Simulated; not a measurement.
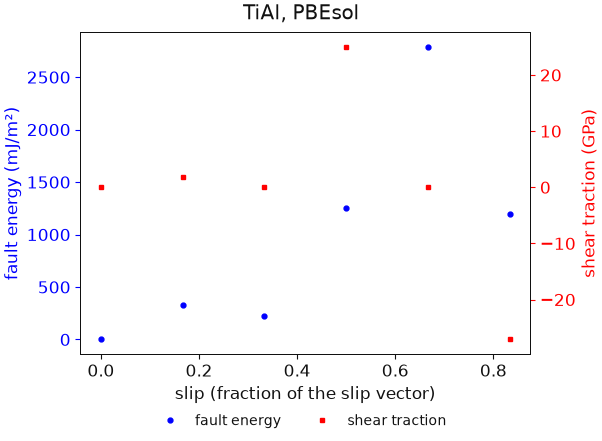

Plotted: fault energy and shear traction against slip for TiAl, space group P-6m2 (No. 187).

Cell as given: a = 2.848 Å, b = 2.848 Å, c = 13.860 Å, α = 90.00°, β = 90.00°, γ = 60.00°; 6 atoms.

Method: rigid slide of a crystal across a plane by tilting cell vector c, one fault a cell, unrelaxed, by plane-wave density functional theory with PAW datasets, free energies less that of the undisturbed cell; scalar-relativistic. Level: PBEsol, no spin polarisation.

```tsv
setting	value
wave cutoff	420 eV
k mesh	24×24×5
occupations	Gaussian
smearing width	0.15 eV
k shift	(0, 0, 0) (mesh steps)
start	relaxed
height of the cut	0 (fraction of cell vector c)
slip vector	(1, 1) (multiples of cell vectors a and b)
```

Give the values behind the plot as a table.

| slip (fraction of the slip vector) | fault energy (mJ/m²) | shear traction (GPa) |
| --- | --- | --- |
| 0.0000 | 0.0 | 0.00 |
| 0.1667 | 329.6 | 1.75 |
| 0.3333 | 228.1 | 0.00 |
| 0.5000 | 1252.8 | 24.98 |
| 0.6667 | 2787.0 | −0.01 |
| 0.8333 | 1193.0 | −27.11 |

Cost: 6 of the runs behind this (PBEsol single point; inputs of 6 atoms) took 48 s to 2.7 min of wall time each (median 2.4 min), on 2 threads of Arm Neoverse N1. Launch command: `dft run input.yaml --threads 2 --pin off --max-ram 5120MiB --backend cpu --events-out ev --progress --plain --runs-dir out`. The hosts were shared, and the program was a development build.
